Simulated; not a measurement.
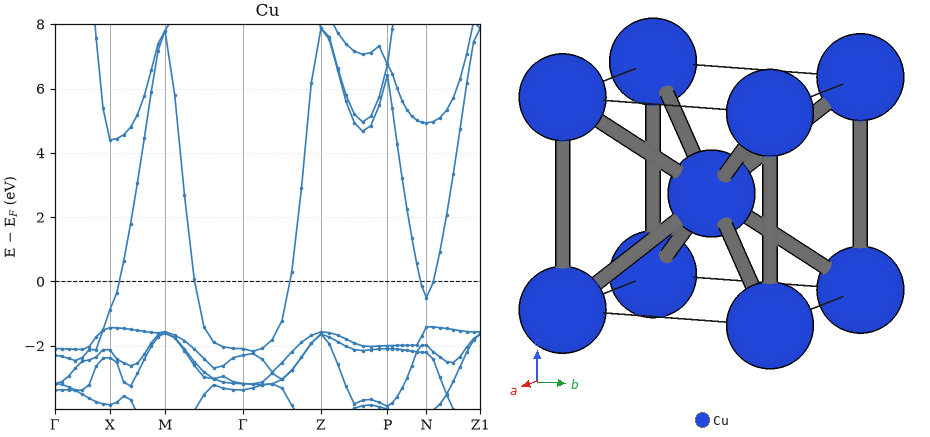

Band structure, beside the structure. Energies are counted from the Fermi level. The path runs straight from each named point to the next.

Structure: Cu, space group I4/mmm, 1 atom in the primitive cell; a = 2.886 Å, c = 2.752 Å (tetragonal axes).

Computed with an electronic-structure code: PBEsol, all-electron LAPW, non-relativistic, no spin polarisation, no spin-orbit coupling, 13×13×13 k mesh, Fermi-Dirac smearing of 0.05 eV.

### Is there a gap at the Fermi level?

A metal: 1 band crosses the Fermi level along this path.

### Which levels at Z lie nearest to the Fermi level?

At Z the nearest levels lie 1.57 eV below and 7.87 eV above the Fermi level.

### On which lines of the path do bands cross the Fermi level?

Bands cross the Fermi level on X–M, M–Γ, Γ–Z, P–N and N–Z1, and not on Γ–X and Z–P.

The cell is at 3 GPa in this functional. This isn't the form of Cu at room conditions, which is fcc. Bands are joined in order of energy, so crossings between the computed points show as kinks or gaps. In reduced coordinates of the cell that was run, X is (0, 0, 0.5), M is (−0.5, 0.5, 0.5), Z is (0.477, 0.477, −0.477), P is (0.25, 0.25, 0.25), N is (0, 0.5, 0) and Z1 is (−0.477, 0.523, 0.477).

The PBEsol band structure behind this took 13 s (wall time) on one thread of Arm Neoverse V1, with a peak memory of 0.33 GiB. The command was `dft run input.yaml --threads 1 --pin off --max-ram 3072MiB --backend cpu --events-out ev --progress --plain --runs-dir out`. The host was shared, and the program was a development build.
